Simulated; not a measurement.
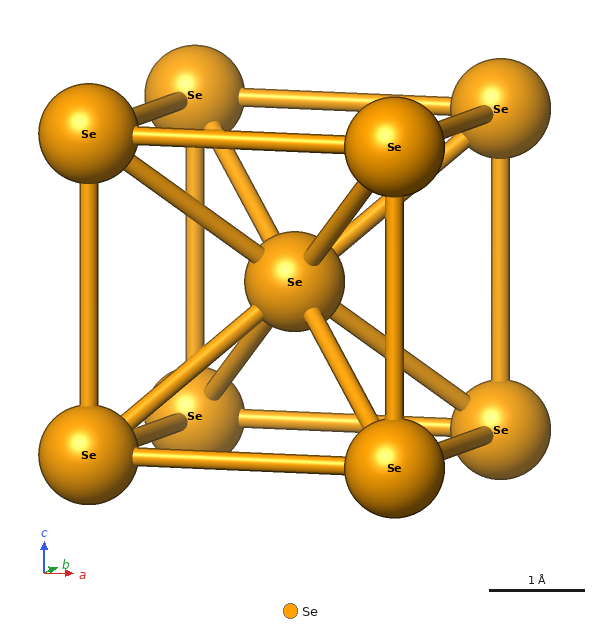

The starting point is a symmetric starting cell of Se. Style: ball-and-stick. Shown: the conventional cell (2 times the calculation's cell), slightly off an axis. Lengths and directions refer to the drawn axes.

Computed with DFT PBE, scalar-relativistic, plane waves, PAW. (plane-wave cutoff 420 eV; k-point mesh 14 × 14 × 14; occupations gaussian; smearing width 0.1 eV; no spin polarisation)

The variant: All lengths are scaled by +2.6 % (volume +7.9 %), the atoms keeping their fractional coordinates. No relaxation follows. The starting cell wasn't computed here and needn't be at equilibrium, so the pressure needn't be due to the change alone.

Q: What does the calculation give for the changed structure?

A: The pressure is −2.9 GPa (not all of it need come from the change, since the unchanged cell can be under pressure at this level too). All forces vanish by symmetry. Among the bonded contacts that change: Se–Se 3.407 → 3.495 Å, Se–Se 2.950 → 3.027 Å. The space group stays Im-3m (No. 229).

Drawn alike, the variant:

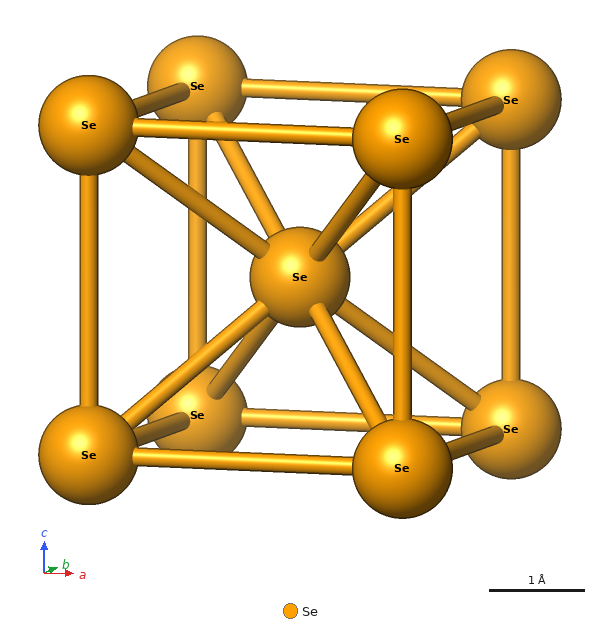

The PBE single point behind this took 3.9 s of wall time on one thread (processor not recorded). Command: `dft run input.yaml --threads 1 --pin off --max-ram 1331MiB --backend cpu --events-out ev --progress --plain --runs-dir out`. The program was a development build.
